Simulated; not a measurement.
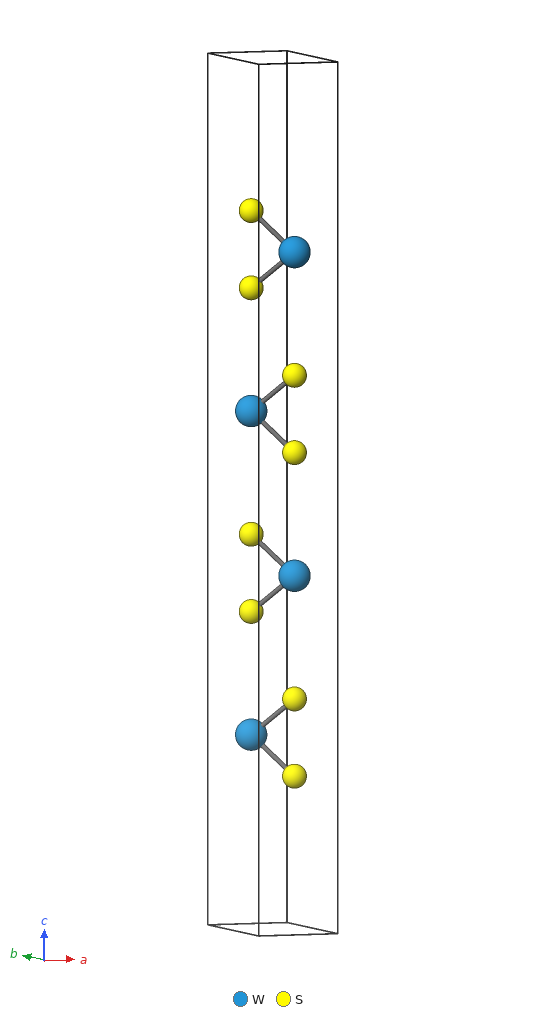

Structure drawing (ball-and-stick), viewed from the side at a slight tilt. The box is the simulation cell; atoms on or close to its faces, edges and corners are drawn wherever they repeat.

WS₂, a = 3.18 Å, b = 3.18 Å, c = 35.18 Å, α = 90.00°, β = 90.00°, γ = 120.00°.

Computational set-up: unnamed code, DFT r2SCAN, scalar-relativistic, plane waves, PAW, plane waves up to 500 eV, a 12×12×1 k-point mesh, Gaussian smearing of 0.02 eV, no spin polarisation.

Does it come out as a metal, or with a gap?

A semiconductor at this level, with a gap of 1.42 eV on the k-mesh (the true edges may lie between mesh points, so the gap can be somewhat smaller).

The structure comes from a structure listed in the Materials Project. The atoms were relaxed in a fixed cell with DFT r2SCAN, scalar-relativistic, plane waves, PAW.

Timing: the r2SCAN relaxation behind this (12 atoms in its input) needed 6 min of wall time on 2 threads of AMD EPYC (Zen 3), with a peak memory of 1.4 GiB. The host was shared with other jobs. The program was a development build.
